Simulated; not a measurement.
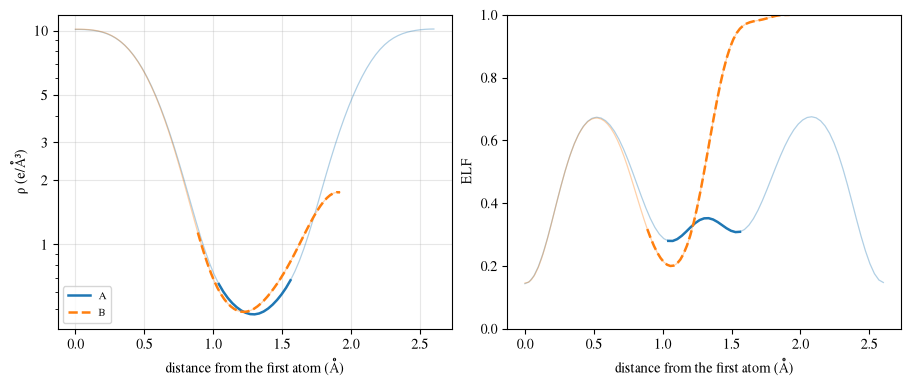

The picture shows: HRu12 (slab). Valence electron density and electron localisation function along straight lines between neighbouring atoms. Thin, pale parts lie inside the atomic spheres.

Computed without spin polarisation.

Computed with DFT RPBE, scalar-relativistic, plane waves, PAW.

Core electrons are frozen (PAW), and the valence fields are smoothed inside the atomic spheres.

**Which curve belongs to which contact (Ru–H and Ru–Ru)? The first atom named is at distance zero.**

Curve A: Ru–Ru (2.60 Å): the density is about 0.47 e/Å³ at the midpoint; the ELF is about 0.35 at the midpoint. Curve B: Ru–H (1.92 Å): ρ at the midpoint is about 0.81 e/Å³; the ELF climbs to about 1 towards the hydrogen.

Time and hardware: a run of the RPBE relaxation behind this (13 atoms in its input) took 3.7 min on 2 threads of Intel Xeon at 2.5 GHz (Skylake/Cascade Lake), with a peak memory of 1.2 GiB. The host was shared, and the program was a development build.
